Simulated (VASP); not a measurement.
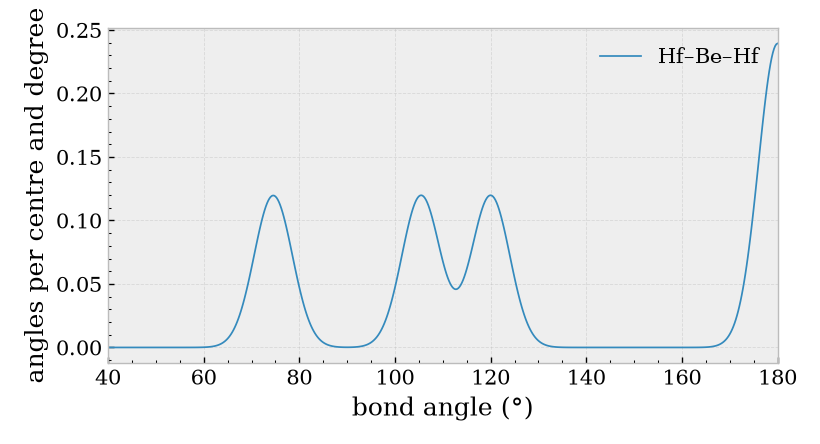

Bond-angle distributions computed from the structure of HfBe₅; each angle is a Gaussian of σ = 4.0°. Bonds counted: Be–Hf up to 2.99 Å. It is based on a cell listed in the Materials Project, as set up for an electronic-structure calculation.

Question: Where do the angles cluster?

Answer: Hf–Be–Hf: 75° (1.2 per centre); 105° (1.2 per centre); 120° (1.2 per centre); 180° (1.2 per centre)

The structure has space group P6/mmm (No. 191); other forms of this composition would give other results.

Timing: the PBE single point behind this (6 atoms in its input) took 43 s (wall time) on one MPI rank of Intel Xeon Platinum 8375C (Ice Lake). Launch command: `mpirun -np 1 vasp_std > vasp.out`. The host was shared with other jobs.
